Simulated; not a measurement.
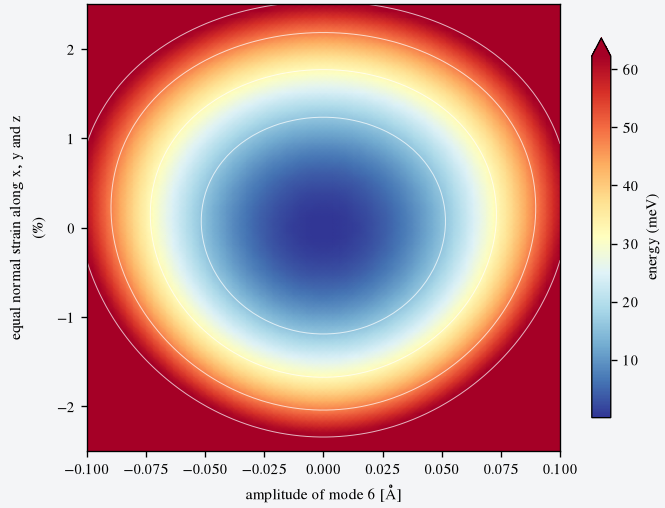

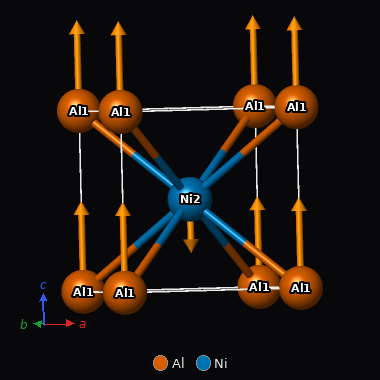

Energy landscape of AlNi (Pm-3m, No. 221; 2 atoms in the cell). The energy is mapped over a normal mode and a strain (zone-centre modes of the 2-atom cell of this scan) (x, y and z along the cube axes). Coordinates scanned: (1) amplitude of mode 6 (289 cm⁻¹), largest displacement in the unstrained cell; (2) equal normal strain along x, y and z. Nothing is relaxed (the pattern is fixed in fractional coordinates). Grid: 11 × 7 points; 42 points were computed and 35 follow by symmetry. Points are written as (first, second). Energies: meV per cell, counted from the lowest grid point. The runs have no spin polarisation; a magnetic state may lie lower. Method: DFT PBE, scalar-relativistic, plane waves, PAW. Settings: cutoff 520 eV, k-mesh 16×16×16, gaussian smearing 0.15 eV, no spin polarisation.

The picture shows a smooth colour map with a few white contour lines, one colour for all values above the top of the scale. Between grid points the surface is interpolated. The second picture is the structure at the lowest point

Q: Describe this landscape.

A: The lowest grid point is at (0.00 Å, 0.00 %). No other kind of well shows on this grid. The highest grid point, (−0.10 Å, −2.50 %), lies 150 meV above the lowest.

The values on the grid:

```tsv
second ↓, first →	−0.10	−0.08	−0.06	−0.04	−0.02	0.00	0.02	0.04	0.06	0.08	0.10
2.50	108	92	79	70	64	62	64	70	79	92	108
1.67	79	61	47	37	31	29	31	37	47	61	79
0.83	63	43	27	16	9	7	9	16	27	43	63
0.00	60	39	22	10	2	0	2	10	22	39	60
−0.83	73	50	31	18	10	8	10	18	31	50	73
−1.67	103	77	57	43	35	32	35	43	57	77	103
−2.50	150	123	101	86	77	74	77	86	101	123	150
```

The input of one point:

```yaml
crystal:
  lattice:
    - [2.8927237805, 0.0, 0.0]
    - [0.0, 2.8927237805, 0.0]
    - [0.0, 0.0, 2.8927237805]
  atoms:
    - { symbol: Al, position: [0.0, 0.0, 0.0] }
    - { symbol: Ni, position: [0.5, 0.5, 0.5] }
basis:
  ecutwfc: 520.0
kpoints:
  mp_grid: { grid: [16, 16, 16] }
hamiltonian:
  xc: pbe
  pseudopotentials: { kind: paw, paw: { folder: soft_1 } }
scf:
  occupations: { method: gaussian, width: 0.15 }
output:
  forces: true
  stress: true
  eigenvalues: true
```

Each point was launched as `dft run input.yaml --threads 2 --pin off --max-ram 4096MiB --backend cpu --events-out ev --progress --plain --runs-dir out`. The whole map (42 points run) took 11 min on 2 threads of Arm Neoverse N1, with other jobs on the host.
